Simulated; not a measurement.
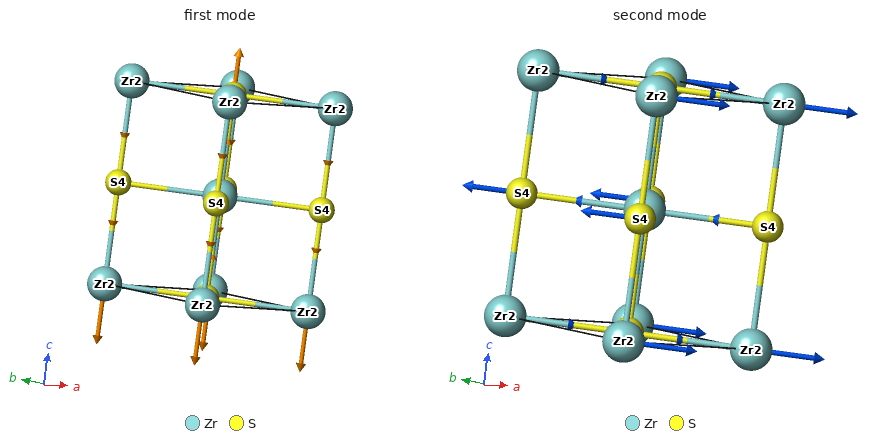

The system is ZrS (Fm-3m, No. 225; 4 atoms in the cell); the picture shows the reference structure; its two panels give the patterns of the first and the second mode as arrows. The energy is mapped over two normal modes frozen in (zone-centre modes of the 4-atom cell of this scan, which folds in the wave vector (0, 1/2, 1/2) of the primitive cell). Coordinates scanned: (1) amplitude of mode 1 (153i cm⁻¹), largest displacement; (2) amplitude of mode 2 (45i cm⁻¹), largest displacement. Nothing is relaxed (the cell and all other modes fixed). The grid has 9 × 9 points; 25 points were computed and 56 follow by symmetry. Points are written as (first, second). All energies are given in eV per cell relative to the relaxed high-symmetry cell. These are results of DFT LDA, scalar-relativistic, plane waves, PAW, not measurements. Settings: cutoff 420 eV, k-mesh 12×12×10 in the order of the run's cell vectors, gaussian smearing 0.15 eV, no spin polarisation.

Its coordinates:

```
CELL_PARAMETERS angstrom
0.00000 -2.56714 -2.56714
0.00000 2.56714 -2.56714
5.13429 0.00000 0.00000
ATOMIC_POSITIONS crystal
Zr 0.50000 0.50000 0.50000
Zr 0.00000 0.00000 0.00000
S 0.50000 0.50000 0.00000
S 0.00000 0.00000 0.50000
```

Range: amplitude of mode 1 (153i cm⁻¹), largest displacement from −0.404 to 0.404 Å; amplitude of mode 2 (45i cm⁻¹), largest displacement from −0.4 to 0.4 Å.

Question: Predict the map.

Answer: The lowest grid point is at (−0.202 Å, −0.2 Å), −0.200 eV from the relaxed high-symmetry cell; the map holds 4 wells of about this depth. The reference structure, at (0.000 Å, 0.0 Å), is a maximum of this map. No other kind of well shows on this grid. Relaxing all atoms from the lowest point lowers the energy by a further 0.007 eV. The highest grid point, (−0.404 Å, −0.4 Å), lies 1.252 eV above the lowest. On the interpolated surface the easiest way out of the lowest well to a well of about the same depth near (−0.202 Å, 0.2 Å) passes a barrier of about 0.049 eV, counted from the interpolated bottom of the well. The reference (Fm-3m) is not the lowest structure on this map: a distortion lowers the energy (space group C2/m at the lowest grid point).

```tsv
second ↓, first →	−0.404	−0.303	−0.202	−0.101	0.000	0.101	0.202	0.303	0.404
0.4	1.052	0.359	0.135	0.176	0.224	0.176	0.135	0.359	1.052
0.3	0.491	−0.018	−0.129	−0.056	0.009	−0.056	−0.129	−0.018	0.491
0.2	0.243	−0.139	−0.200	−0.109	−0.036	−0.109	−0.200	−0.139	0.243
0.1	0.220	−0.120	−0.174	−0.081	−0.011	−0.081	−0.174	−0.120	0.220
0.0	0.252	−0.095	−0.152	−0.067	0.000	−0.067	−0.152	−0.095	0.252
−0.1	0.220	−0.120	−0.174	−0.081	−0.011	−0.081	−0.174	−0.120	0.220
−0.2	0.243	−0.139	−0.200	−0.109	−0.036	−0.109	−0.200	−0.139	0.243
−0.3	0.491	−0.018	−0.129	−0.056	0.009	−0.056	−0.129	−0.018	0.491
−0.4	1.052	0.359	0.135	0.176	0.224	0.176	0.135	0.359	1.052
```

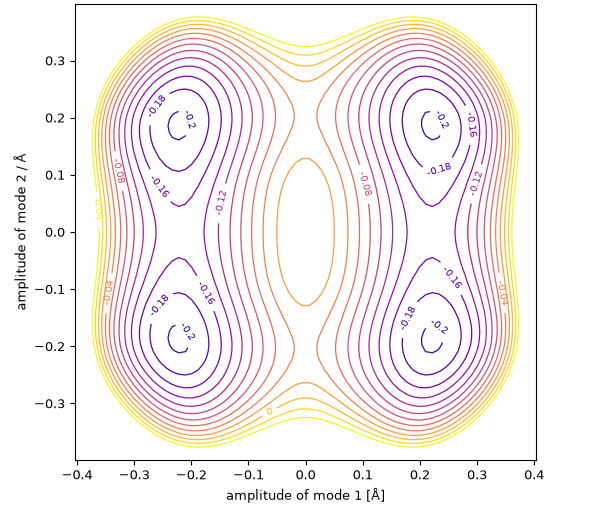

In the figure: contour lines labelled in eV (none above 0.04). Between grid points the surface is interpolated.

Each point was launched as `dft run input.yaml --threads 2 --pin off --max-ram 4096MiB --backend cpu --events-out ev --progress --plain --runs-dir out`. The whole map (25 points run) took 14 min on 2 threads of Arm Neoverse N1 (shared host).

PAW datasets: the set soft_1.
